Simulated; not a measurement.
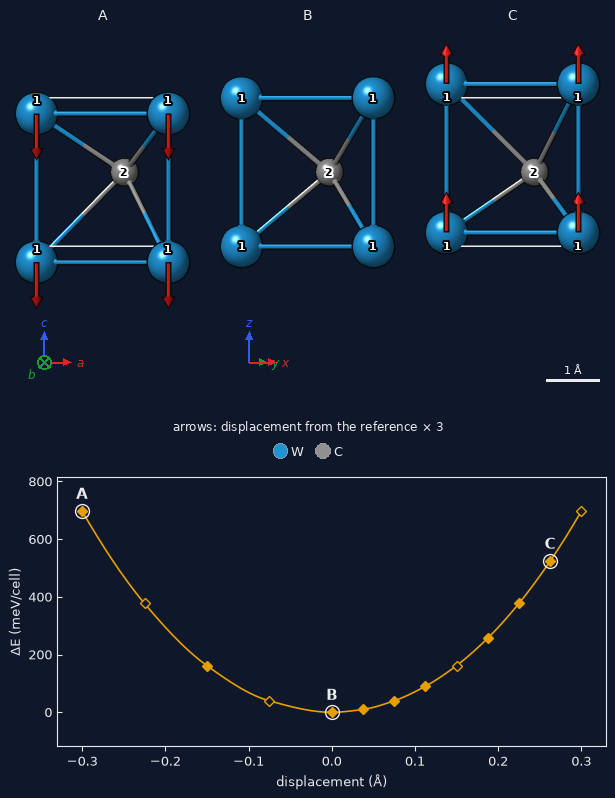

A crystal of WC (P-6m2): the whole W sublattice is shifted rigidly, along Cartesian [0 0 1], all else fixed. The lettered frames are marked on the plot. Hollow markers are points alike by symmetry, not computed again. Style: ball-and-stick. Shown: the cell of the calculation, along the b axis. Red arrows: displacements from the reference.

All numbers below come from an electronic-structure code, DFT r2SCAN, scalar-relativistic, plane waves, PAW. (plane-wave cutoff 500 eV; k-point mesh 18 × 18 × 16; occupations gaussian; smearing width 0.15 eV; no spin polarisation). Energies (free energies at the smearing named) are counted from the cell as listed in its source, which wasn't relaxed.

Q: Describe the profile.

A: Of the computed points the lowest is at the displacement 0.00 Å, 0 meV/cell. At the ends of the scan the energy is 697 meV/cell (−0.30 Å) and 697 meV/cell (0.30 Å). A fit over the points gives a curvature at zero of about 14 eV/Å² per cell. The well is symmetric. At the highest point the shortest interatomic distance is 2.01 Å, against 2.19 Å in the reference. The distortion takes the space group from P-6m2 to P3m1.

The computed points:

```tsv
displacement (Å)	ΔE (meV/cell)
−0.3000	697
−0.2250	377
−0.1500	162
−0.0750	40
0.0000	0
0.0375	10
0.0750	40
0.1125	90
0.1500	162
0.1875	257
0.2250	377
0.2625	524
0.3000	697
```

Points that are alike by symmetry were computed once.

Timing: 9 of the runs behind this (r2SCAN single point; inputs of 2 atoms) needed 11 to 22 s of wall time each (median 11 s), on one thread of Intel Xeon 6975P-C (Granite Rapids) or Intel Xeon Platinum 8259CL (Skylake/Cascade Lake). Launch command: `dft run input.yaml --threads 1 --pin off --max-ram 2560MiB --backend cpu --events-out ev --progress --plain --runs-dir out`. The hosts were shared, so the times are rough. The program was a development build.
